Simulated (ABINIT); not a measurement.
## Run report: TiAl, geometry relaxation (part 3 of 3)

The same run, continued: TiAl (P4/mmm, 2 atoms in the cell); Kohn-Sham DFT of a periodic cell, r2SCAN, JTH PAW PBE v2.0, no spin polarisation (ABINIT 10.8.3); cutoff 489.81 eV, 9×9×7 k-mesh, fermi-dirac of 0.05 eV. The structure derives from an entry of the Crystallography Open Database.

### What the program printed, continued
```
--- !ResultsGS
iteration_state: {dtset: 1, itime: 5, icycle: 1, }
comment   : Summary of ground state results
lattice_vectors:
- [  5.3154674,   0.0000000,   0.0000000, ]
- [  0.0000000,   5.3154674,   0.0000000, ]
- [  0.0000000,   0.0000000,   7.6833540, ]
lattice_lengths: [   5.31547,    5.31547,    7.68335, ]
lattice_angles: [ 90.000,  90.000,  90.000, ] # degrees, (23, 13, 12)
lattice_volume:   2.1708697E+02
convergence: {deltae: -4.456E-09, res2:  1.792E-08, residm:  2.530E-05, diffor: null, }
etotal    :  -5.56205521E+01
entropy   :   0.00000000E+00
fermie    :   3.11751985E-01
cartesian_stress_tensor: # hartree/bohr^3
- [ -2.76373566E-06,   0.00000000E+00,   0.00000000E+00, ]
- [  0.00000000E+00,  -2.76373566E-06,   0.00000000E+00, ]
- [  0.00000000E+00,   0.00000000E+00,  -7.13861772E-06, ]
pressure_GPa:   1.2422E-01
xred      :
- [  0.0000E+00,   0.0000E+00,   0.0000E+00, Ti]
- [  5.0000E-01,   5.0000E-01,   5.0000E-01, Al]
cartesian_forces: # hartree/bohr
- [ -0.00000000E+00,  -0.00000000E+00,  -0.00000000E+00, ]
- [ -0.00000000E+00,  -0.00000000E+00,  -0.00000000E+00, ]
force_length_stats: {min:   0.00000000E+00, max:   0.00000000E+00, mean:   0.00000000E+00, }
...

 Integrated electronic density in atomic spheres:
 ------------------------------------------------
 Atom  Sphere_radius  Integrated_density
    1        2.30803         10.16509359
    2        1.90363          0.77814695

---OUTPUT-----------------------------------------------------------------------

 Cartesian coordinates (xcart) [bohr]
  0.00000000000000E+00  0.00000000000000E+00  0.00000000000000E+00
  2.65773370583740E+00  2.65773370583740E+00  3.84167698401963E+00
 Reduced coordinates (xred)
  0.00000000000000E+00  0.00000000000000E+00  0.00000000000000E+00
  5.00000000000000E-01  5.00000000000000E-01  5.00000000000000E-01
 Cartesian forces (fcart) [Ha/bohr]; max,rms= 0.00000E+00 0.00000E+00 (free atoms)
 -0.00000000000000E+00 -0.00000000000000E+00 -0.00000000000000E+00
 -0.00000000000000E+00 -0.00000000000000E+00 -0.00000000000000E+00
 Gradient of E wrt nuclear positions in reduced coordinates (gred)
  0.00000000000000E+00  0.00000000000000E+00  0.00000000000000E+00
  0.00000000000000E+00  0.00000000000000E+00  0.00000000000000E+00
 Scale of Primitive Cell (acell) [bohr]
  5.31546741167479E+00  5.31546741167479E+00  7.68335396803926E+00
 Real space primitive translations (rprimd) [bohr]
  5.31546741167479E+00  0.00000000000000E+00  0.00000000000000E+00
  0.00000000000000E+00  5.31546741167479E+00  0.00000000000000E+00
  0.00000000000000E+00  0.00000000000000E+00  7.68335396803926E+00
 Unitary Cell Volume (ucvol) [Bohr^3]=  2.17086972082145E+02
 Angles (23,13,12)= [degrees]
  9.00000000000000E+01  9.00000000000000E+01  9.00000000000000E+01
 Lengths [Bohr]
  5.31546741167479E+00  5.31546741167479E+00  7.68335396803926E+00
 Stress tensor in cartesian coordinates (strten) [Ha/bohr^3]
 -2.76373565648649E-06  0.00000000000000E+00  0.00000000000000E+00
  0.00000000000000E+00 -2.76373565648736E-06  0.00000000000000E+00
  0.00000000000000E+00  0.00000000000000E+00 -7.13861771586659E-06
 Total energy (etotal) [Ha]= -5.56205521161823E+01

 Difference of energy with previous step (new-old):
           Absolute (Ha)=-2.64804E-06
           Relative     =-4.76089E-08

--- Iteration: ( 6/60) Internal Cycle: (1/1)
--------------------------------------------------------------------------------

---SELF-CONSISTENT-FIELD CONVERGENCE--------------------------------------------

--- !BeginCycle
iteration_state: {dtset: 1, itime: 6, icycle: 1, }
solver: {iscf: 17, nstep: 100, nline: 4, wfoptalg: 10, }
tolerances: {tolvrs: 1.00E-07, }
...

     iter   Etot(hartree)      deltaE(h)  residm     nres2
 ETOT  1  -55.620570774335    -5.562E+01 1.866E-04 5.740E-03
 ETOT  2  -55.620562755175     8.019E-06 1.161E-05 3.283E-03
 ETOT  3  -55.620553078746     9.676E-06 1.076E-05 4.991E-05
 ETOT  4  -55.620553663029    -5.843E-07 1.472E-05 3.435E-06
 ETOT  5  -55.620553674928    -1.190E-08 5.608E-07 3.796E-07
 ETOT  6  -55.620553674961    -3.342E-11 6.757E-06 1.278E-08

 At SCF step    6       nres2   =  1.28E-08 < tolvrs=  1.00E-07 =>converged.

Result for kinetic energy density :

--------------------------------------------------------------------------------
 Total kinetic energy density [Ha/Bohr^3]
)     Maximum=    1.2112E+00  at reduced coord.    0.0000    0.0000    0.0000
)     Minimum=    5.1330E-03  at reduced coord.    0.5000    0.5000    0.0000
   Integrated=    8.6297E+00
--------------------------------------------------------------------------------

 Cartesian components of stress tensor (hartree/bohr^3)
  sigma(1 1)= -1.46920920E-06  sigma(3 2)=  0.00000000E+00
  sigma(2 2)= -1.46920920E-06  sigma(3 1)=  0.00000000E+00
  sigma(3 3)= -1.27402746E-06  sigma(2 1)=  0.00000000E+00

--- !ResultsGS
iteration_state: {dtset: 1, itime: 6, icycle: 1, }
comment   : Summary of ground state results
lattice_vectors:
- [  5.3142702,   0.0000000,   0.0000000, ]
- [  0.0000000,   5.3142702,   0.0000000, ]
- [  0.0000000,   0.0000000,   7.6930261, ]
lattice_lengths: [   5.31427,    5.31427,    7.69303, ]
lattice_angles: [ 90.000,  90.000,  90.000, ] # degrees, (23, 13, 12)
lattice_volume:   2.1726235E+02
convergence: {deltae: -3.342E-11, res2:  1.278E-08, residm:  6.757E-06, diffor: null, }
etotal    :  -5.56205537E+01
entropy   :   0.00000000E+00
fermie    :   3.11427051E-01
cartesian_stress_tensor: # hartree/bohr^3
- [ -1.46920920E-06,   0.00000000E+00,   0.00000000E+00, ]
- [  0.00000000E+00,  -1.46920920E-06,   0.00000000E+00, ]
- [  0.00000000E+00,   0.00000000E+00,  -1.27402746E-06, ]
pressure_GPa:   4.1311E-02
xred      :
- [  0.0000E+00,   0.0000E+00,   0.0000E+00, Ti]
- [  5.0000E-01,   5.0000E-01,   5.0000E-01, Al]
cartesian_forces: # hartree/bohr
- [ -0.00000000E+00,  -0.00000000E+00,  -0.00000000E+00, ]
- [ -0.00000000E+00,  -0.00000000E+00,  -0.00000000E+00, ]
force_length_stats: {min:   0.00000000E+00, max:   0.00000000E+00, mean:   0.00000000E+00, }
...

 Integrated electronic density in atomic spheres:
 ------------------------------------------------
 Atom  Sphere_radius  Integrated_density
    1        2.30803         10.16453441
    2        1.90363          0.77850139

---OUTPUT-----------------------------------------------------------------------

 Cartesian coordinates (xcart) [bohr]
  0.00000000000000E+00  0.00000000000000E+00  0.00000000000000E+00
  2.65713510403943E+00  2.65713510403943E+00  3.84651305151202E+00
 Reduced coordinates (xred)
  0.00000000000000E+00  0.00000000000000E+00  0.00000000000000E+00
  5.00000000000000E-01  5.00000000000000E-01  5.00000000000000E-01
 Cartesian forces (fcart) [Ha/bohr]; max,rms= 0.00000E+00 0.00000E+00 (free atoms)
 -0.00000000000000E+00 -0.00000000000000E+00 -0.00000000000000E+00
 -0.00000000000000E+00 -0.00000000000000E+00 -0.00000000000000E+00
 Gradient of E wrt nuclear positions in reduced coordinates (gred)
  0.00000000000000E+00  0.00000000000000E+00  0.00000000000000E+00
  0.00000000000000E+00  0.00000000000000E+00  0.00000000000000E+00
 Scale of Primitive Cell (acell) [bohr]
  5.31427020807886E+00  5.31427020807886E+00  7.69302610302404E+00
 Real space primitive translations (rprimd) [bohr]
  5.31427020807886E+00  0.00000000000000E+00  0.00000000000000E+00
  0.00000000000000E+00  5.31427020807886E+00  0.00000000000000E+00
  0.00000000000000E+00  0.00000000000000E+00  7.69302610302404E+00
 Unitary Cell Volume (ucvol) [Bohr^3]=  2.17262349315256E+02
 Angles (23,13,12)= [degrees]
  9.00000000000000E+01  9.00000000000000E+01  9.00000000000000E+01
 Lengths [Bohr]
  5.31427020807886E+00  5.31427020807886E+00  7.69302610302404E+00
 Stress tensor in cartesian coordinates (strten) [Ha/bohr^3]
 -1.46920919607326E-06  0.00000000000000E+00  0.00000000000000E+00
  0.00000000000000E+00 -1.46920919607673E-06  0.00000000000000E+00
  0.00000000000000E+00  0.00000000000000E+00 -1.27402745878080E-06
 Total energy (etotal) [Ha]= -5.56205536749615E+01

 Difference of energy with previous step (new-old):
           Absolute (Ha)=-1.55878E-06
           Relative     =-2.80252E-08

 At Broyd/MD step   6, gradients are converged :
  max grad (force/stress) = 1.4692E-04 < tolmxf= 2.0000E-04 ha/bohr (free atoms)

================================================================================

 ----iterations are completed or convergence reached----

 Mean square residual over all n,k,spin=   95.355E-10; max=  67.567E-07
 reduced coordinates (array xred) for    2 atoms
       0.000000000000      0.000000000000      0.000000000000
       0.500000000000      0.500000000000      0.500000000000
 rms dE/dt=  0.0000E+00; max dE/dt=  0.0000E+00; dE/dt below (all hartree)
    1       0.000000000000      0.000000000000      0.000000000000
    2       0.000000000000      0.000000000000      0.000000000000

 cartesian coordinates (angstrom) at end:
    1      0.00000000000000     0.00000000000000     0.00000000000000
    2      1.40609534239413     1.40609534239413     2.03548704692022

 cartesian forces (hartree/bohr) at end:
    1     -0.00000000000000    -0.00000000000000    -0.00000000000000
    2     -0.00000000000000    -0.00000000000000    -0.00000000000000
 frms,max,avg= 0.0000000E+00 0.0000000E+00   0.000E+00  0.000E+00  0.000E+00 h/b

 cartesian forces (eV/Angstrom) at end:
    1     -0.00000000000000    -0.00000000000000    -0.00000000000000
    2     -0.00000000000000    -0.00000000000000    -0.00000000000000
 frms,max,avg= 0.0000000E+00 0.0000000E+00   0.000E+00  0.000E+00  0.000E+00 e/A
 length scales=  5.314270208079  5.314270208079  7.693026103024 bohr
              =  2.812190684788  2.812190684788  4.070974093840 angstroms
 Fermi (or HOMO) energy (hartree) =   0.31143   Average Vxc (hartree)=  -0.41458
 Eigenvalues (hartree) for nkpt=  60  k points:
 kpt#   1, nband= 12, wtk=  0.00176, kpt=  0.0000  0.0000  0.0000 (reduced coord)
  -1.85609   -0.95063   -0.93245   -0.93245   -0.04317    0.23877    0.27614    0.29169
   0.39928    0.39928    0.44849    0.55328
      occupation numbers for kpt#   1
   2.00000    2.00000    2.00000    2.00000    2.00000    2.00000    2.00000    1.99996
   0.00000    0.00000    0.00000    0.00000
 prteigrs : prtvol=0 or 1, do not print more k-points.

 Fermi (or HOMO) energy (eV) =   8.47436   Average Vxc (eV)= -11.28141
 Eigenvalues (   eV  ) for nkpt=  60  k points:
 kpt#   1, nband= 12, wtk=  0.00176, kpt=  0.0000  0.0000  0.0000 (reduced coord)
 -50.50669  -25.86787  -25.37324  -25.37324   -1.17477    6.49715    7.51404    7.93734
  10.86492   10.86492   12.20406   15.05554
 prteigrs : prtvol=0 or 1, do not print more k-points.

--- !EnergyTerms
iteration_state     : {dtset: 1, itime: 6, icycle: 1, }
comment             : Components of total free energy in Hartree
kinetic             :  8.62972516229976E+00
hartree             :  1.60693599573420E+01
xc                  : -4.06685782398538E+00
Ewald energy        : -3.99554268153006E+01
psp_core            :  1.50808973609924E+00
local_psp           : -4.31160890929820E+01
PAW spherical_terms :  5.31118765815557E+00
internal            : -5.56200112183714E+01
'-kT*entropy'       : -5.05242092085156E-04
total_energy        : -5.56205164604635E+01
total_energy_eV     : -1.51351135660662E+03
...

--- !EnergyTermsDC
iteration_state     : {dtset: 1, itime: 6, icycle: 1, }
comment             : '"Double-counting" decomposition of free energy'
band_energy         : -7.95062650396053E+00
Ewald energy        : -3.99554268153006E+01
psp_core            :  1.50808973609924E+00
xc_dc               : -1.53889149329776E+01
PAW spherical_terms :  6.16683008327014E+00
internal            : -5.56200484328694E+01
'-kT*entropy'       : -5.05242092085156E-04
total_energy_dc     : -5.56205536749615E+01
total_energy_dc_eV  : -1.51351236926469E+03
...

--- !EnergyTermsWithPAWCore
iteration_state     : {dtset: 1, itime: 6, icycle: 1, }
comment             : 'Components of total free energy, including PAW core contributions'
Total energy        : -1.09694485243362E+03
Total energy DC     : -1.09694488964812E+03
Total energy (eV)   : -2.98493900701120E+04
Total energy DC (eV): -2.98493910827700E+04
...

 Cartesian components of stress tensor (hartree/bohr^3)
  sigma(1 1)= -1.46920920E-06  sigma(3 2)=  0.00000000E+00
  sigma(2 2)= -1.46920920E-06  sigma(3 1)=  0.00000000E+00
  sigma(3 3)= -1.27402746E-06  sigma(2 1)=  0.00000000E+00

-Cartesian components of stress tensor (GPa)         [Pressure=  4.1311E-02 GPa]
- sigma(1 1)= -4.32256269E-02  sigma(3 2)=  0.00000000E+00
- sigma(2 2)= -4.32256269E-02  sigma(3 1)=  0.00000000E+00
- sigma(3 3)= -3.74831819E-02  sigma(2 1)=  0.00000000E+00

== END DATASET(S) ==============================================================
================================================================================

 -outvars: echo values of variables after computation  --------
            acell      5.3142702081E+00  5.3142702081E+00  7.6930261030E+00 Bohr
           etotal     -5.5620553675E+01
            fcart     -0.0000000000E+00 -0.0000000000E+00 -0.0000000000E+00
                      -0.0000000000E+00 -0.0000000000E+00 -0.0000000000E+00
           strten     -1.4692091961E-06 -1.4692091961E-06 -1.2740274588E-06
                       0.0000000000E+00  0.0000000000E+00  0.0000000000E+00
           xangst      0.0000000000E+00  0.0000000000E+00  0.0000000000E+00
                       1.4060953424E+00  1.4060953424E+00  2.0354870469E+00
             xred      0.0000000000E+00  0.0000000000E+00  0.0000000000E+00
                       5.0000000000E-01  5.0000000000E-01  5.0000000000E-01
 Calculation completed.
```

### Trajectory as extended XYZ (Å, eV, eV/Å), 6 frames, from step=0 to step=5
```
2
Lattice="2.8373 0.0000 0.0000 0.0000 2.8373 0.0000 0.0000 0.0000 4.0591" Properties=species:S:1:pos:R:3:forces:R:3 step=0 energy=-1513.51044
Ti    0.0000    0.0000    0.0000    0.0000   0.0000   0.0000
Al    1.4186    1.4186    2.0295    0.0000   0.0000   0.0000
2
Lattice="2.8311 0.0000 0.0000 0.0000 2.8311 0.0000 0.0000 0.0000 4.0552" Properties=species:S:1:pos:R:3:forces:R:3 step=1 energy=-1513.51148
Ti    0.0000    0.0000    0.0000    0.0000   0.0000   0.0000
Al    1.4156    1.4156    2.0276    0.0000   0.0000   0.0000
2
Lattice="2.8185 0.0000 0.0000 0.0000 2.8185 0.0000 0.0000 0.0000 4.0496" Properties=species:S:1:pos:R:3:forces:R:3 step=2 energy=-1513.51242
Ti    0.0000    0.0000    0.0000    0.0000   0.0000   0.0000
Al    1.4093    1.4093    2.0248    0.0000   0.0000   0.0000
2
Lattice="2.8174 0.0000 0.0000 0.0000 2.8174 0.0000 0.0000 0.0000 4.0516" Properties=species:S:1:pos:R:3:forces:R:3 step=3 energy=-1513.51226
Ti    0.0000    0.0000    0.0000    0.0000   0.0000   0.0000
Al    1.4087    1.4087    2.0258    0.0000   0.0000   0.0000
2
Lattice="2.8128 0.0000 0.0000 0.0000 2.8128 0.0000 0.0000 0.0000 4.0659" Properties=species:S:1:pos:R:3:forces:R:3 step=4 energy=-1513.51233
Ti    0.0000    0.0000    0.0000    0.0000   0.0000   0.0000
Al    1.4064    1.4064    2.0329    0.0000   0.0000   0.0000
2
Lattice="2.8122 0.0000 0.0000 0.0000 2.8122 0.0000 0.0000 0.0000 4.0710" Properties=species:S:1:pos:R:3:forces:R:3 step=5 energy=-1513.51237
Ti    0.0000    0.0000    0.0000    0.0000   0.0000   0.0000
Al    1.4061    1.4061    2.0355    0.0000   0.0000   0.0000
```

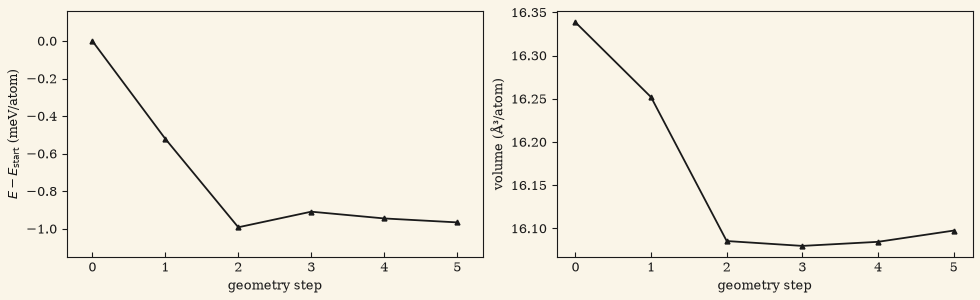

*Progress of the relaxation, step by step (steps are counted from 0).*

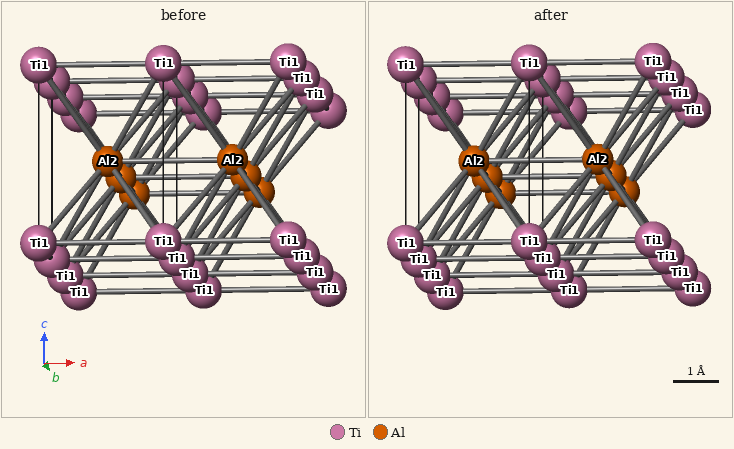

*Before (left) and after (right) the relaxation, at one scale (ball-and-stick view of the cell of the calculation, repeated 2 × 3 × 1, seen at an oblique angle).*

The atoms keep their places relative to the cell (all moves are under 0.005 Å). Cell: a = b 2.837 → 2.812 Å (−0.9 %), c 4.059 → 4.071 Å (+0.3 %). Volume −1.5 %. Among the contacts that change: Ti1–Ti1 2.837 → 2.812 Å, Al2–Al2 2.837 → 2.812 Å, Ti1–Al2 2.854 → 2.846 Å. The space group stays P4/mmm (No. 123). Over 5 geometry steps the energy falls by 1.0 meV per atom. All forces vanish by symmetry, so only the cell relaxes. (Atoms are counted from 1 in the order of the input.)

This output came from the following input.

### The input
```
# Pseudopotentials
pp_dirpath "./"
pseudos "Ti.GGA_PBE-JTH.xml, Al.GGA_PBE-JTH.xml"

# Structure
acell 3*1.0
rprim
     5.3617199334     0.0000000000     0.0000000000
     0.0000000000     5.3617199334     0.0000000000
     0.0000000000     0.0000000000     7.6705873125
ntypat 2
znucl 22 13
natom 2
typat 1 2
xred
     0.0000000000     0.0000000000     0.0000000000
     0.5000000000     0.5000000000     0.5000000000
chkprim 0
chksymtnons 0
tolsym 1.0e-6

# Plane-wave basis
ecut 489.804952 eV
pawecutdg 36.0

# k points
kptopt 1
ngkpt 9 9 7
nshiftk 1
shiftk 0.0 0.0 0.0

# Exchange and correlation
ixc -497498
usekden 1
pawxcdev 0

# Bands and occupations
nband 12
occopt 3
tsmear 0.00183747

# SCF cycle
nstep 100
tolvrs 1.0e-7

# Output
iomode 3
prtwf 0
prtden 0
prteig 0
prtebands 0
enunit 2

# Relaxation
ionmov 2
ntime 60
tolmxf 0.0002
optcell 2
dilatmx 1.08
ecutsm 0.5
```

Launch command:
```bash
abinit run.abi > log 2>&1
```

### Key numbers

```json
{"quantity": "outcome", "value": "converged"}
{"quantity": "space group (tolerance 0.01 Å)", "value": "P4/mmm (123)"}
{"quantity": "electrons treated", "value": "15"}
{"quantity": "free energy", "value": "−1513.5124 eV"}
{"quantity": "Fermi energy", "value": "8.474 eV"}
{"quantity": "gap on the k-point mesh", "value": "none (metallic)"}
{"quantity": "pressure", "value": "0.04 GPa"}
{"quantity": "final volume", "value": "32.19 Å³"}
{"quantity": "largest force (length of the vector) at the end", "value": "under 0.001 eV/Å"}
{"quantity": "final cell", "value": "a = 2.812 Å, b = 2.812 Å, c = 4.071 Å, α = 90.00°, β = 90.00°, γ = 90.00°"}
{"quantity": "hardware", "value": "1 thread of AMD EPYC (Zen 3), 32 GiB of memory available, shared host"}
```
